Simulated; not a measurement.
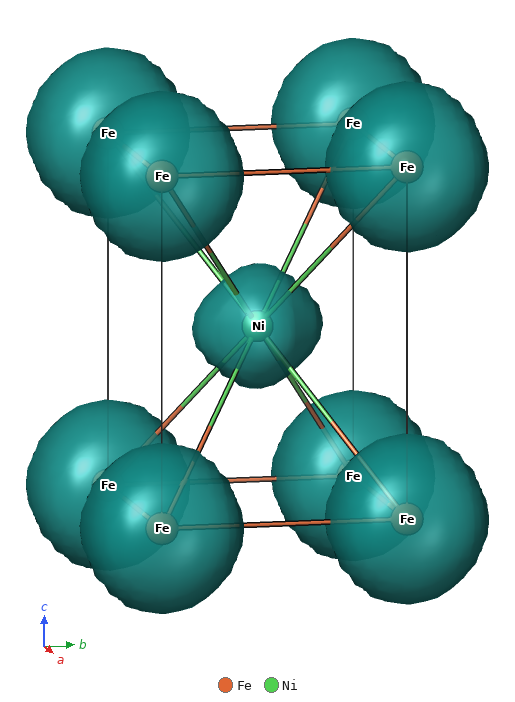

FeNi. Isosurface of the spin density at +0.2 e/Å³ (teal), seen slightly off an axis. Sticks mark near contacts.

Space group P4/mmm; changed on purpose from its base cell (volume × 1.03, shape and atoms relaxed); computed pressure about −6 GPa in this cell; spin-polarised.

Theory: DFT PBEsol, scalar-relativistic, plane waves, PAW.

Core electrons are frozen (PAW), and the valence fields are smoothed inside the atomic spheres.

Where is the spin, and how is it ordered?

Answer. The largest spin moments sit on Fe: +2.6 μB; Ni: +0.7 μB in one cell of 2 atoms: parallel main moments (a ferromagnetic arrangement) in this solution. The cell of the calculation (2 atoms) carries 3.2 μB of net spin moment.

The PBEsol fixed-volume relaxation behind this (2 atoms in its input) took 90 s of wall time on one thread of Arm Neoverse V2, with a peak memory of 0.55 GiB. The host was shared with other jobs. The program was a development build.
